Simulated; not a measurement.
```cif
data_structure
_symmetry_space_group_name_H-M 'P 1'
_symmetry_Int_Tables_number 1
_cell_length_a 3.2089
_cell_length_b 3.2089
_cell_length_c 7.8600
_cell_angle_alpha 90.000
_cell_angle_beta 90.000
_cell_angle_gamma 120.000
_cell_volume 70.09
loop_
_atom_site_label
_atom_site_type_symbol
_atom_site_fract_x
_atom_site_fract_y
_atom_site_fract_z
_atom_site_occupancy
P1 P 0.00000 0.00000 0.74641 1
P2 P 0.33333 0.66667 0.41308 1
P3 P 0.66667 0.33333 0.07974 1
B1 B 0.33269 0.66474 0.66786 1
B2 B 0.66602 0.33140 0.33453 1
B3 B 0.99936 0.99807 0.00119 1
```

Space group Cm (the run itself found P1); changed on purpose from its base cell (atoms moved at random by about 0.05 A); not relaxed (largest force 0.7 eV/Å).

These are results of an electronic-structure code, Kohn-Sham DFT of a periodic cell, PBE, built-in PAW, not measurements.

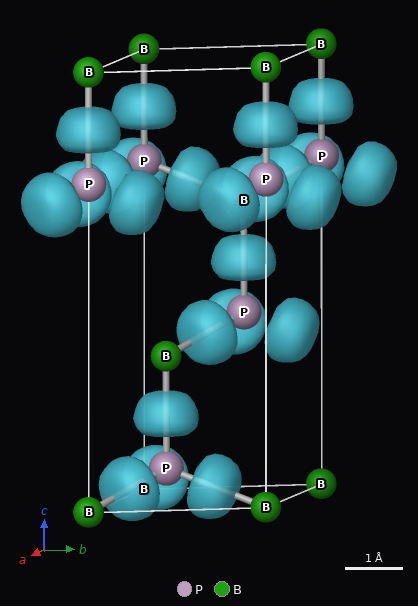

BP. Isosurface of the electron localisation function at 0.8 (cyan), seen slightly off an axis. Core shells and regions of very low density are left out. Sticks mark near contacts.

Q: What do the ELF domains correspond to?

A: The ELF exceeds this value in twelve regions between bonded B–P atoms (shared pairs), counted in one cell of 6 atoms. Regions shared between cells count once. Along the contacts the grid gives the following. B–P (1.95 Å): the ELF peaks at about 0.95 between the atoms: a shared electron pair. B–P (2.00 Å): the ELF peaks at about 0.95 between the atoms (a shared electron pair).

Q: Does the calculation make it a metal, or give it a gap?

A: It is gapped, with a Kohn–Sham gap of 0.90 eV on the k-point mesh, an upper bound to the gap of this method.

Timing: a run of the PBE single point behind this (2 atoms in its input) took 15 s on one thread of Intel Xeon at 2.3 GHz, with a peak memory of 0.45 GiB. Launch command: `dft run input.yaml --threads 1 --pin off --max-ram 3584MiB --backend cpu --events-out ev --progress --plain --runs-dir out`. The host was shared, so the time is rough. The program was a development build.
